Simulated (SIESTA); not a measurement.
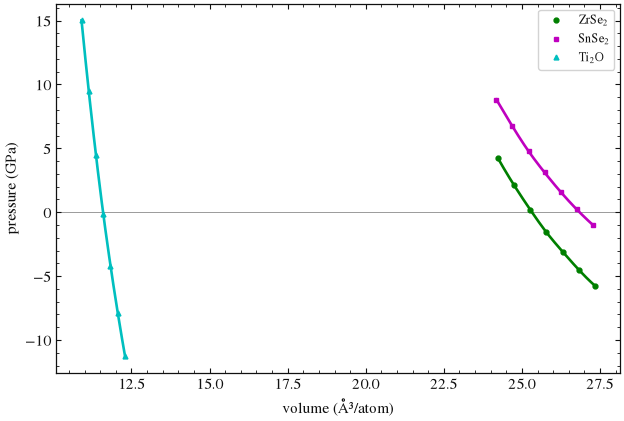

The plot gives the computed pressure against volume, with one curve for each compound, for SnSe₂, Ti₂O and ZrSe₂ (all in space group P-3m1 (No. 164)).

Method: DFT in numerical atomic orbitals with pseudopotentials, no spin polarisation; energies at scaled volumes of the given cell, shape and fractions fixed, counted from the fit's minimum, third-order Birch-Murnaghan fit (SIESTA 5.4.2). Level: LDA.

- occupations: Fermi–Dirac
- smearing width: 0.05 eV
- potentials: PseudoDojo 0.4 standard, converted to PSML, two zetas on semicore shells

Settings that differ: ZrSe2: k mesh 8×8×5; SnSe2: k mesh 8×8×5; Ti2O: k mesh 10×10×6.

> Order the curves by fitted equilibrium volume, smallest first.

Ti₂O 11.590, ZrSe₂ 25.319, SnSe₂ 26.841 Å³/atom.

> Order the curves by fitted bulk modulus, smallest first.

SnSe₂ 66.0, ZrSe₂ 88.0, Ti₂O 215.8 GPa.

> For ZrSe₂: how does the pressure vary with volume?

It falls from 4.21 GPa at volume 24.24 Å³/atom to −5.74 GPa at 27.33 Å³/atom, and changes sign near 25.32 Å³/atom.

> For SnSe₂: what does the pressure do across the range?

It falls from 8.82 GPa at volume 24.18 Å³/atom to −0.99 GPa at 27.27 Å³/atom, and changes sign near 26.85 Å³/atom.

> For Ti₂O: what does the pressure do across the range?

It falls from 15.02 GPa at volume 10.90 Å³/atom to −11.24 GPa at 12.29 Å³/atom, and changes sign near 11.59 Å³/atom.

Keep in mind: mulliken charges mean little with such far-reaching orbitals; the atomic fractions, and in a volume scan the shape, are frozen while scaling, which makes layered, chain and framework solids too stiff.

Wall times with 3 atoms in the input, where recorded: LDA single point (6 runs), 79 to 88 s each; LDA equation of state (3 runs), 4.8 to 9.9 min each. They ran on one thread of Arm Neoverse V1 or Intel Xeon 6975P-C (Granite Rapids). Each time covers all that its run computed. The hosts were shared, so the times are rough.
